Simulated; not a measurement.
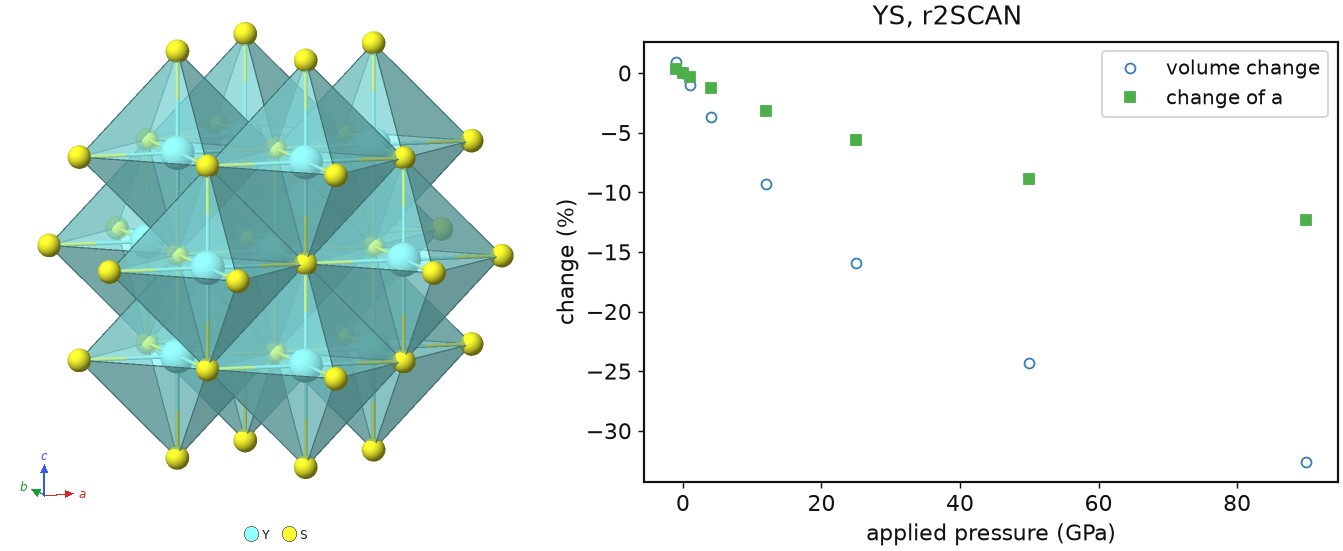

The picture above shows the volume change and change of a against applied pressure for YS, space group Fm-3m (No. 225). The conventional cell is drawn beside the plot.

Starting cell:
```cif
data_structure
_symmetry_space_group_name_H-M 'P 1'
_symmetry_Int_Tables_number 1
_cell_length_a 3.9076
_cell_length_b 3.9076
_cell_length_c 3.9076
_cell_angle_alpha 60.000
_cell_angle_beta 60.000
_cell_angle_gamma 60.000
_cell_volume 42.19
loop_
_atom_site_label
_atom_site_type_symbol
_atom_site_fract_x
_atom_site_fract_y
_atom_site_fract_z
_atom_site_occupancy
Y1 Y 0.50000 0.50000 0.50000 1
S1 S 0.00000 0.00000 0.00000 1
```

Calculation: volume, enthalpy and cell of a crystal along a series of hydrostatic pressures at zero temperature, keeping its symmetry; changes are against the given cell; the k mesh follows the cell and the gap; plane waves with PAW datasets, Γ-centred k mesh. Level: r2SCAN, no spin polarisation.

- wave cutoff: 500 eV
- occupations: Gaussian
- k mesh at zero pressure: 14×14×14
- smearing width at zero pressure: 0.1 eV

The change of b equals the change of a; the change of c equals the change of a.

Q: What does the volume change do across the range?

A: It falls from 0.98 % at applied pressure −1 GPa to −32.59 % at 90 GPa.

Q: How does the change of a vary with applied pressure?

A: It falls from 0.33 % at applied pressure −1 GPa to −12.32 % at 90 GPa.

Q: Is there a gap?

A: No, the levels on the k mesh show a metal at every point.

Keep in mind: far from the equilibrium volume; no spin polarisation, a magnetic state may lie lower; odd electron count without spin.

Run times: 8 timed runs behind this (inputs of 2 atoms) took 12 to 38 s of wall time each (median 21 s), on one thread of Arm Neoverse V1 or Arm Neoverse V2. For example: r2SCAN cell relaxation, 38 s. Launch command: `dft run input.yaml --threads 1 --pin off --max-ram 2560MiB --backend cpu --events-out ev --progress --plain --runs-dir out`. The hosts were shared, so the times are rough. The program was a development build.
